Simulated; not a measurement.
# Geometry relaxation of Al₃Ru₄ (part 2 of 2)

Al₃Ru₄ (slab, 7 atoms in the cell); DFT PBEsol, scalar-relativistic, plane waves, PAW, no spin polarisation; cutoff 420 eV, 10×10×1 k-mesh, Gaussian smearing of 0.1 eV. The structure derives from an entry of the Crystallography Open Database. The input holds or restrains some coordinates. It belongs to a series of runs on one base structure; here: clean slab, lower half held.

Geometry of the input (Å; fractional positions):
```
2.9764  0.0000  0.0000
0.0000  2.9764  0.0000
0.0000  0.0000  25.9292
Ru 0.5000  0.5000  0.3278
Al 0.0000  0.0000  0.3852
Ru 0.5000  0.5000  0.4426
Al 0.0000  0.0000  0.5000
Ru 0.5000  0.5000  0.5574
Al 0.0000  0.0000  0.6148
Ru 0.5000  0.5000  0.6722
```

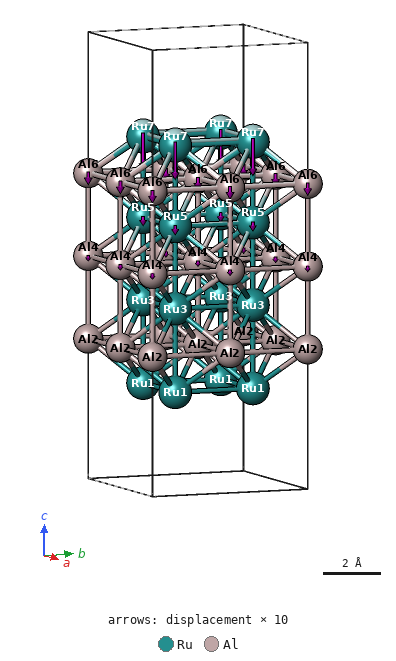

Start (faint) and end (solid) with the displacements as pink arrows, magnified 10 times (ball-and-stick view of the 2 × 2 repeat of the cell, with the vacuum cut short, seen slightly off an axis). The energy falls by 36.9 meV per cell of the calculation in 3 geometry steps. The largest force component left free by the constraints goes from 0.67 to 0.0063 eV/Å. The atom that moves furthest is Ru7 (0.14 Å). Largest moves by element: Ru 0.14 Å, Al 0.05 Å. The cell stays as it was. Distances before and after: Ru5–Ru7 2.976 → 2.876 Å, Al6–Ru7 2.578 → 2.528 Å, Ru3–Ru5 2.976 → 2.939 Å, Al2–Al4 2.976 → 2.953 Å. (Atoms are counted from 1 in the order of the input.)

```
WARN: The input density's exchange-correlation potential varies sharply where the density is thin. Do not read a vacuum level from v_tot or v_xc, or from such a field of the output density. On a cell that repeats whose density bears no net charge and no dipole along the vacuum's axis use v_es (v_loc + v_h of the components); under efield.dipole_correction with no amplitude use v_es + v_field, which holds any external_charges[].barrier, or the levels of the report's work_function block, which leave it out; under a non-zero efield.amplitude the vacuum is tilted and has no level; on a cell that repeats and bears such a dipole with no correction it is tilted too, and efield.dipole_correction with no amplitude gives each side of its ramp a level where efield: is served; in a cell that repeats whose density bears a net charge (total_charge, or a fill off its count) it is curved and has none; of a slab under crystal.periodic whose density bears no net charge use v_es, which has a level on each side, short of where the two are joined; of another it falls or rises all the way out and has none; of a slab beside external_charges read slab_vacuum_level instead, which it has where they leave it neutral. The grid or the basis barely resolves most such structure, and the values can differ between equally converged runs; as a rule a tighter scf.convergence.dr2_threshold does not remove it. Where the density itself ripples (under the LDA too) a higher basis.ecutwfc lessens it. The files hold the spikes' plane waves up to the density's cutoff. Files: v_tot and the like, and their columns of v_z.tsv (output.write_potential); v_xc and the like, and their columns of v_comp_z.tsv (output.write_potential_components); where files of the output density stand in their place, no point of their own thin density is over the threshold below, and this is of outcome.potential() and, of a run that writes arrays (npy), the arrays of these names. Measured: with its Gaussian average of σ = 0.25 Å subtracted twice, the exchange-correlation potential is over 0.1 eV at 680 of the grid points where the equally averaged density (valence and model cores) is under 1e-3 e/Å³, and 0.189 eV at the most among them, at an averaged density of 1.1e-7 e/Å³. See output.write_potential in the manual, Limitations
SCF converged after 6 iterations
Free energy (F): -24839.035842 eV
Harris-Foulkes:  -24839.035842 eV  (|F-HF|=1.14e-7)
Internal energy: -24839.002758 eV  (E = F + TS)
E sigma→0 (E₀):  -24839.019300 eV
Entropy (-TS):   -0.033084 eV (-4.726 meV/atom)
Fermi energy:    4.320839 eV
Dipole field:    D = 0.002165 V/Å  (p = 0.002749 e·Å, saw-weighted, corrected)
Work function:   Φ+ = 4.4545 eV   Φ− = 4.5107 eV
Levels:          The Fermi level and band energies are counted from a zero that moves with the ramp; work functions are not
--- Per-component energies (eV) ---
  E_band       = -1367.804500
  E_kinetic    = 2141.193931
  E_local      = -83927.567317  (includes V_loc(G=0)·N_el)
  E_nonlocal   = 1419.965657
  E_hartree    = 40474.788260
  E_xc         = -876.472335
  E_vxc        = -1042.368166  (∫ρ·V_xc dr)
  E_paw        = -14967.635325  (= ΣΔE_a)
  E_vpaw       = -908.598181  (= ΣTr[D̂ρ^β])
  E_aug_tail   = -0.000789  (compensation charges beyond the density's cutoff)
  E_efield     = 0.000003  (sawtooth field / dipole correction)
  E_vefield    = 0.006509  (∫n·V_field dr)
  E_ewald      = 30895.654556
  E_core_change = 1.070601  (= ΣΔE_core)
  E_smearing   = -0.033084  (= −TS)
  E_closure    = 0.000000  (closes the sum)
  Σ components = -24839.035842   (vs F -24839.035842, Δ=0.00e0)
--- Forces (eV/Å), atoms counted from 1 ---
  atom   1  Ru     0.00000000     0.00000000     0.62341919
  atom   2  Al     0.00000000     0.00000000    -0.35772730
  atom   3  Ru    -0.00000000     0.00000000    -0.26955349
  atom   4  Al    -0.00000000     0.00000000    -0.00043710
  atom   5  Ru     0.00000000     0.00000000     0.00631101
  atom   6  Al     0.00000000     0.00000000    -0.00033704
  atom   7  Ru     0.00000000     0.00000000    -0.00168415
  max |Σ_I F_I| component: 8.88e-6 eV/Å
--- Band table (eV; the first three rows and the last of 21) ---
  k-point 0: bands = ["-67.5037", "-67.4694", "-67.3780", "-67.3717", "-37.6934", "-37.5704", "-37.4547", "-37.4547", "-37.4246", "-37.4246", "-37.4200", "-37.4052", "-37.3162", "-37.3162", "-37.3139", "-37.3139", "-5.1415", "-4.1006", "-2.5060", "-1.0589", "0.4905", "0.6829", "1.0324", "1.0545", "1.2225", "1.5934", "1.6833", "2.7791", "2.7791", "3.4138", "3.4138", "4.2192", "4.2192", "4.2713", "4.3402", "4.4828", "4.5639", "4.5639", "4.6241", "4.9456", "5.0083", "7.1487", "8.0482", "8.7463"]
  k-point 1: bands = ["-67.5021", "-67.4678", "-67.3765", "-67.3702", "-37.6908", "-37.5682", "-37.4761", "-37.4529", "-37.4457", "-37.4228", "-37.4180", "-37.4034", "-37.3359", "-37.3339", "-37.3145", "-37.3122", "-4.9524", "-3.9315", "-2.3965", "-0.8586", "0.5448", "0.7487", "1.0791", "1.1133", "1.3252", "1.6853", "1.7882", "2.6908", "2.8151", "3.0989", "3.4404", "3.8521", "4.1670", "4.2379", "4.3288", "4.4207", "4.5822", "4.6049", "4.6959", "4.7848", "4.8533", "7.2429", "8.2264", "8.9341"]
  k-point 2: bands = ["-67.4980", "-67.4636", "-67.3725", "-67.3661", "-37.6841", "-37.5625", "-37.5315", "-37.5006", "-37.4482", "-37.4180", "-37.4132", "-37.3988", "-37.3872", "-37.3859", "-37.3102", "-37.3078", "-4.4044", "-3.4519", "-2.1325", "-0.3137", "0.6484", "0.8407", "1.0898", "1.1888", "1.6174", "2.0219", "2.0954", "2.6124", "2.7172", "2.9121", "3.3768", "3.4987", "3.7111", "3.7627", "3.9581", "4.2906", "4.3998", "4.4883", "4.6544", "5.0263", "5.1042", "7.4144", "8.3193", "8.9545"]
  k-point 20: bands = ["-67.4705", "-67.4363", "-67.3463", "-67.3397", "-37.6479", "-37.6479", "-37.6431", "-37.6166", "-37.6166", "-37.5257", "-37.4977", "-37.4977", "-37.4976", "-37.4976", "-37.3807", "-37.3674", "-1.6734", "-1.0331", "-0.2454", "-0.2454", "0.3005", "0.4662", "0.5056", "0.5056", "1.4620", "1.6469", "1.6469", "2.6251", "3.1960", "3.1960", "4.2458", "4.7169", "4.7169", "5.6240", "5.8337", "5.8935", "6.0800", "6.1021", "6.4768", "6.4768", "7.8050", "8.3489", "8.3489", "8.9586"]
--- Relaxed structure (4 steps of the walk, 4 accepted, 0 SCFs on fresh bases) ---
  F+E_penalty+E_count = -24839.03584192 eV   max|allowed force component| = 6.311e-3 eV/Å
  atoms:
    - { symbol: Ru, position: [0.5, 0.5, 0.32781544769999993] }
    - { symbol: Al, position: [0.0, 0.0, 0.3852102985] }
    - { symbol: Ru, position: [0.5, 0.5, 0.44260514919999994] }
    - { symbol: Al, position: [-2.7176738702535078e-33, 0.0, 0.4991047720051363] }
    - { symbol: Ru, position: [0.5, 0.5, 0.5559671655579351] }
    - { symbol: Al, position: [7.454191186981049e-32, 0.0, 0.6128916915219298] }
    - { symbol: Ru, position: [0.5, 0.5, 0.6668971346027739] }
```

**Trajectory as extended XYZ (Å, eV, eV/Å), 4 frames, from step=1 to step=4**
```
7
Lattice="2.9764 0.0000 0.0000 0.0000 2.9764 0.0000 0.0000 0.0000 25.9292" Properties=species:S:1:pos:R:3:forces:R:3 step=1 energy=-24838.99895
Ru    1.4882    1.4882    8.5000    0.0000   0.0000   0.6669
Al    0.0000    0.0000    9.9882    0.0000   0.0000  -0.3235
Ru    1.4882    1.4882   11.4764    0.0000   0.0000  -0.1031
Al    0.0000    0.0000   12.9646    0.0000   0.0000   0.0000
Ru    1.4882    1.4882   14.4528    0.0000   0.0000   0.1031
Al    0.0000    0.0000   15.9410    0.0000   0.0000   0.3235
Ru    1.4882    1.4882   17.4292    0.0000   0.0000  -0.6669
7
Lattice="2.9764 0.0000 0.0000 0.0000 2.9764 0.0000 0.0000 0.0000 25.9292" Properties=species:S:1:pos:R:3:forces:R:3 step=2 energy=-24839.03222
Ru    1.4882    1.4882    8.5000    0.0000   0.0000   0.6102
Al    0.0000    0.0000    9.9882    0.0000   0.0000  -0.3724
Ru    1.4882    1.4882   11.4764    0.0000   0.0000  -0.3147
Al    0.0000    0.0000   12.9382    0.0000   0.0000  -0.0716
Ru    1.4882    1.4882   14.4020    0.0000   0.0000  -0.0728
Al    0.0000    0.0000   15.8544    0.0000   0.0000   0.1172
Ru    1.4882    1.4882   17.2515    0.0000   0.0000   0.1024
7
Lattice="2.9764 0.0000 0.0000 0.0000 2.9764 0.0000 0.0000 0.0000 25.9292" Properties=species:S:1:pos:R:3:forces:R:3 step=3 energy=-24839.03565
Ru    1.4882    1.4882    8.5000    0.0000   0.0000   0.6234
Al    0.0000    0.0000    9.9882    0.0000   0.0000  -0.3573
Ru    1.4882    1.4882   11.4764    0.0000   0.0000  -0.2587
Al    0.0000    0.0000   12.9432    0.0000   0.0000  -0.0187
Ru    1.4882    1.4882   14.4173    0.0000   0.0000  -0.0292
Al    0.0000    0.0000   15.8861    0.0000   0.0000   0.0573
Ru    1.4882    1.4882   17.2911    0.0000   0.0000  -0.0168
7
Lattice="2.9764 0.0000 0.0000 0.0000 2.9764 0.0000 0.0000 0.0000 25.9292" Properties=species:S:1:pos:R:3:forces:R:3 step=4 energy=-24839.03584
Ru    1.4882    1.4882    8.5000    0.0000   0.0000   0.6234
Al    0.0000    0.0000    9.9882    0.0000   0.0000  -0.3577
Ru    1.4882    1.4882   11.4764    0.0000   0.0000  -0.2696
Al    0.0000    0.0000   12.9414    0.0000   0.0000  -0.0004
Ru    1.4882    1.4882   14.4158    0.0000   0.0000   0.0063
Al    0.0000    0.0000   15.8918    0.0000   0.0000  -0.0003
Ru    1.4882    1.4882   17.2921    0.0000   0.0000  -0.0017
```

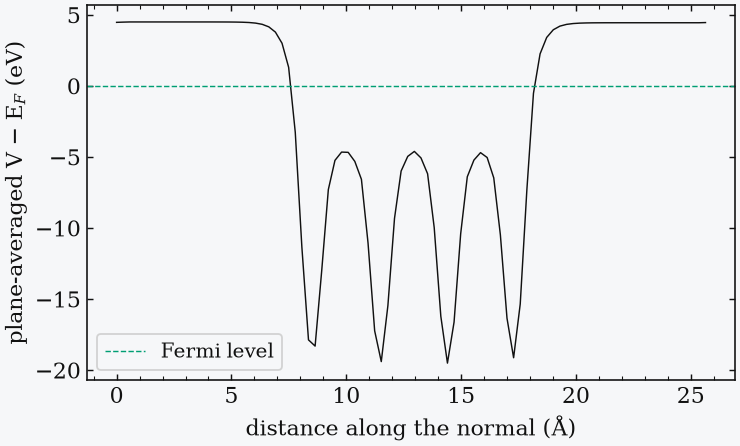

Plane average of the electrostatic potential energy of an electron across the cell, from the Fermi level. The vacuum level lies 4.45 eV above the Fermi level on the upper side and 4.51 eV on the lower.

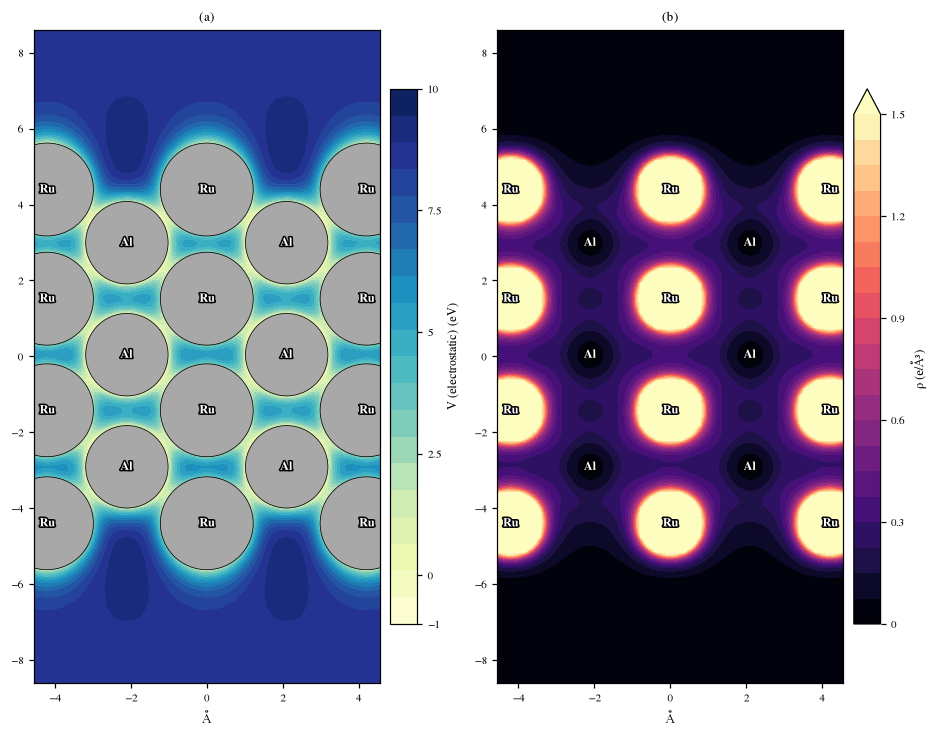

(a) electrostatic potential (local pseudopotential plus Hartree) felt by an electron; (b) valence charge density (pseudo) on the (110) plane of the calculation cell, a cut from vacuum to vacuum. Grey discs, where drawn, cover atomic cores. The section cuts through Ru and Al sites. Al–Ru (2.53 Å): the density is about 0.4 e/Å³ at the midpoint. Ru–Ru (2.88 Å): ρ is about 0.34 e/Å³ halfway. Al–Ru (2.57 Å): ρ at the midpoint is about 0.37 e/Å³. Ru–Ru (2.94 Å): the density is about 0.32 e/Å³ at the midpoint. The density dies away to nearly zero in the vacuum. The plotted fields are those of the smooth pseudo-waves, so they aren't physical inside the PAW spheres.

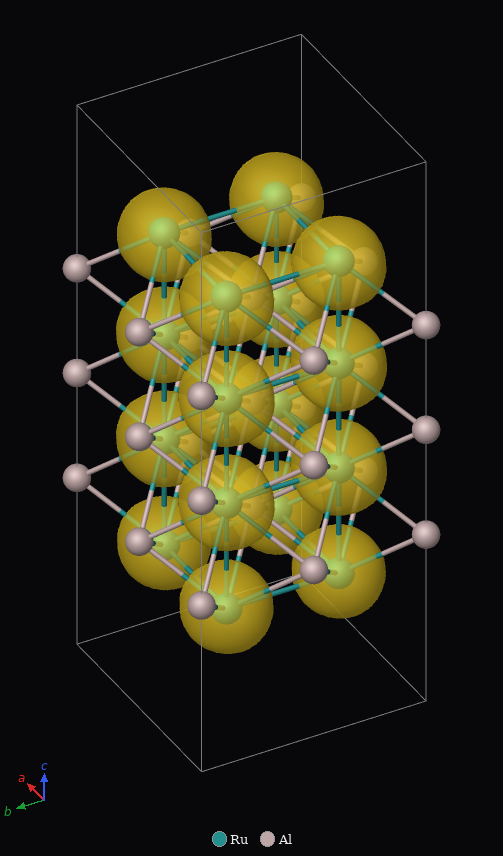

Isosurface of the valence electron density at 0.5 e/Å³ (yellow), seen at an oblique angle. Sticks mark near contacts. At this value the density breaks into separate islands; it holds about 70 % of the electrons treated as valence (semicore included). It is pinched off along the Al–Ru (2.53 Å), Ru–Ru (2.88 Å), Al–Ru (2.57 Å) and Ru–Ru (2.94 Å) contacts. On the grid the lowest density along these lines, outside the cores, is 0.29 e/Å³ (Al–Ru, 2.53 Å), 0.33 e/Å³ (Ru–Ru, 2.88 Å), 0.27 e/Å³ (Al–Ru, 2.57 Å) and 0.32 e/Å³ (Ru–Ru, 2.94 Å).

**Summary**

| quantity | value |
| --- | --- |
| outcome | converged under the restraints of the input |
| electrons treated | 73 |
| free energy | −24839.0358 eV |
| work function, top face | 4.45 eV |
| work function, bottom face | 4.51 eV |
| Fermi energy | 4.321 eV |
| gap on the k-point mesh | none (metallic) |
| final volume | 229.71 Å³ |
| work function (upper face) | 4.45 eV |
| largest force (length of the vector) at the end, held atoms and coordinates included | 0.623 eV/Å |
| wall time | 40 s (CPU time 79 s) |
| peak memory | 0.58 GiB |

**Notes**

The program warns: the exchange-correlation potential is rough where the density is thin.

Hardware used: 2 threads of Intel Xeon Platinum 8375C (Ice Lake). The host was shared, and the program was a development build.
